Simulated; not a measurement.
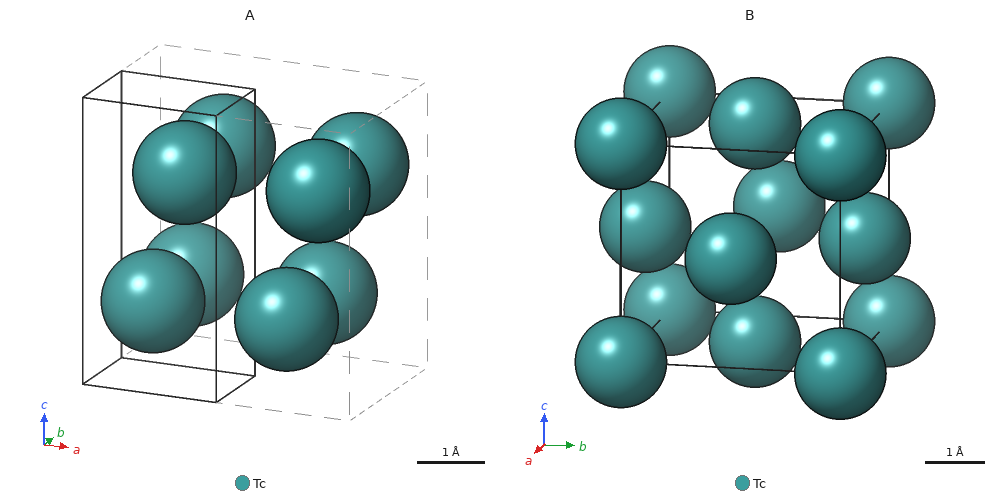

Two structures of Tc, each relaxed (cell and atoms) at zero pressure; conventional cells in solid outline, small ones repeated, each panel with its own scale. Alike in all runs: unnamed code; functional PBEsol; potentials all-electron LAPW, scalar-relativistic; basis error allowed 0.001 eV/atom; occupations fermi-dirac, width 0.05 eV; no spin polarisation; no spin-orbit coupling.

Name the structure in each panel.

A: hexagonal close-packed (Mg type), P6₃/mmc; B: face-centred cubic (Cu type), Fm-3m.

Which of these is lowest in energy, and how far above it do the others lie?

A, then B (+77 meV/atom), static energies at zero smearing.

Collect the results in a table.

| panel | space group | E − E(lowest) (meV/atom) | volume (Å³/atom) |
| --- | --- | --- | --- |
| A | P6₃/mmc | 0 | 14.0 |
| B | Fm-3m | 77 | 14.1 |

The starts are database entries or structure types tried for this composition, and the most stable form need not be among them.

Timing: of two timed runs behind this (PBEsol cell relaxation), the shorter took 39 s of wall time and the longer 3 min, on one thread of AMD EPYC (Zen 3) or Arm Neoverse N1. The hosts were shared, and the program was a development build.
